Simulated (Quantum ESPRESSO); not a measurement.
System: I.

The calculation's input:

```
&CONTROL
  calculation = 'scf'
  prefix = 'pwscf'
  outdir = './tmp'
  pseudo_dir = './pseudo'
  tprnfor = .true.
  tstress = .true.
  disk_io = 'low'
/
&SYSTEM
  ibrav = 0
  nat = 1
  ntyp = 1
  ecutwfc = 70
  nbnd = 9
  occupations = 'smearing'
  smearing = 'fd'
  degauss = 0.00367493
/
&ELECTRONS
  conv_thr = 2d-10
  electron_maxstep = 120
  mixing_beta = 0.5
/
ATOMIC_SPECIES
I    126.9045 I.upf
CELL_PARAMETERS angstrom
   0.0000000000    2.3656004428    3.9098401324
   2.1922454667    0.0000000000    3.9098401324
   2.1922454667    2.3656004428    0.0000000000
ATOMIC_POSITIONS crystal
I      0.0000000000    0.0000000000    0.0000000000
K_POINTS automatic
9 9 9 0 0 0
```

Command:

```sh
OMP_NUM_THREADS=1 pw.x -in pw.in > pw.out
OMP_NUM_THREADS=1 pp.x -in pp_density.in > pp_density.out
OMP_NUM_THREADS=1 pp.x -in pp_potential.in > pp_potential.out
OMP_NUM_THREADS=1 pp.x -in pp_elf.in > pp_elf.out
OMP_NUM_THREADS=1 pw.x -in bands.in > bands.out
```

Below, planes, directions and counts refer to the conventional cell (a = 4.38 Å, b = 4.73 Å, c = 7.82 Å, α = 90.00°, β = 90.00°, γ = 90.00°).

Space group Fmmm; a structure from a database of computed crystals, not necessarily the ambient phase.

These are results of Kohn-Sham DFT of a periodic cell, PBEsol, PseudoDojo 0.4.1 SR PBEsol standard (Quantum ESPRESSO 7.5), not measurements.

Predict the valence pseudo-density between the atoms.

I–I (3.23 Å): the density is about 0.21 e/Å³ at the midpoint.

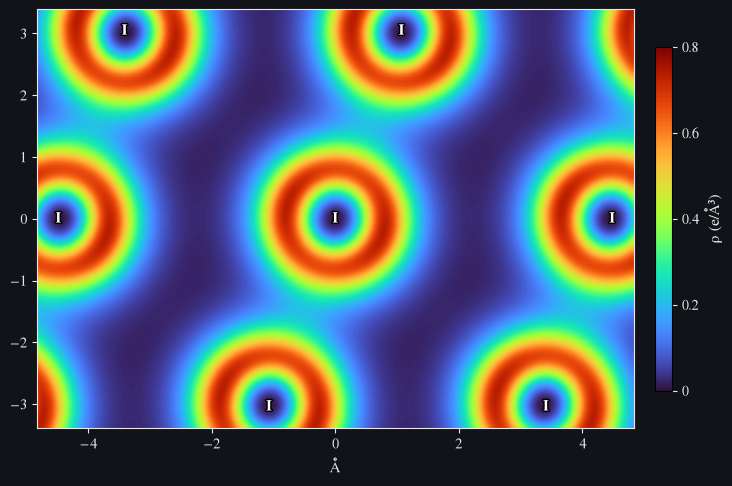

Computed valence pseudo-density on the (111) plane of the conventional cell. 

The density is the valence pseudo-density of a pseudopotential calculation; it isn't the true density close to the nuclei.

The PBEsol band structure behind this needed 46 s of wall time on one thread of Intel Xeon Platinum 8488C (Sapphire Rapids). The host was shared, so the time is rough.
